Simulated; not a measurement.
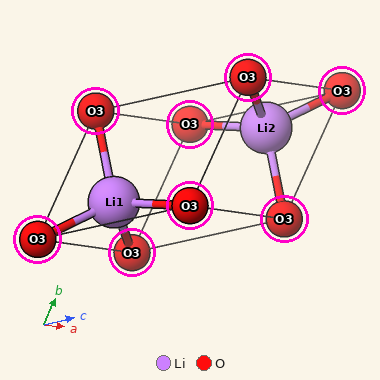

The system is Li2O (Fm-3m, No. 225; 3 atoms in the cell); the picture shows the reference structure. 
- Atom O3 is moved over a plane while all other atoms and the cell stay fixed (its periodic images move with it) (x, y and z along the cube axes).
- The first coordinate is: shift of O3 along the Cartesian direction [1 1 0]; the second: shift of O3 along z.
- Grid: 5 × 5 points; 9 points were computed and 16 follow by symmetry.
- Points are written as (first, second).
- Energies are in eV per cell, from the lowest grid point.
- The reference cell is the one listed in the database, not relaxed at this level.
- Computed with DFT r2SCAN, scalar-relativistic, plane waves, PAW. Settings: cutoff 500 eV, k-mesh 8×8×8, gaussian smearing 0.05 eV, no spin polarisation.

Its coordinates:

```
CELL_PARAMETERS angstrom
0.00000 2.30950 2.30950
2.30950 0.00000 2.30950
2.30950 2.30950 0.00000
ATOMIC_POSITIONS crystal
Li 0.25000 0.25000 0.25000
Li 0.75000 0.75000 0.75000
O 0.00000 0.00000 0.00000
```

Range: shift of O3 along the Cartesian direction [1 1 0] from −0.6 to 0.6 Å; shift of O3 along z from −0.6 to 0.6 Å.

**What will the energy surface look like?**

The lowest grid point is at (0.0 Å, 0.0 Å). No other kind of well shows on this grid. The highest grid point, (−0.6 Å, −0.6 Å), lies 5.02 eV above the lowest. Near the minimum the well is nearly round, with a curvature of about 5 eV/Å².

```tsv
second ↓, first →	−0.6	−0.3	0.0	0.3	0.6
0.6	5.02	1.55	0.83	1.55	5.02
0.3	2.25	0.60	0.23	0.60	2.25
0.0	1.27	0.26	0.00	0.26	1.27
−0.3	2.25	0.60	0.23	0.60	2.25
−0.6	5.02	1.55	0.83	1.55	5.02
```

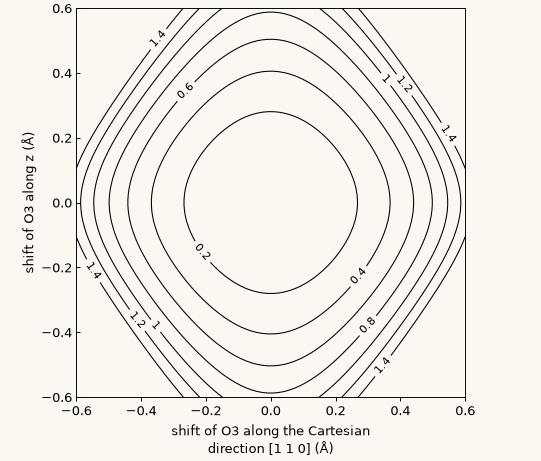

Drawn: contour lines labelled in eV (none above 1.4). Between grid points the surface is interpolated.
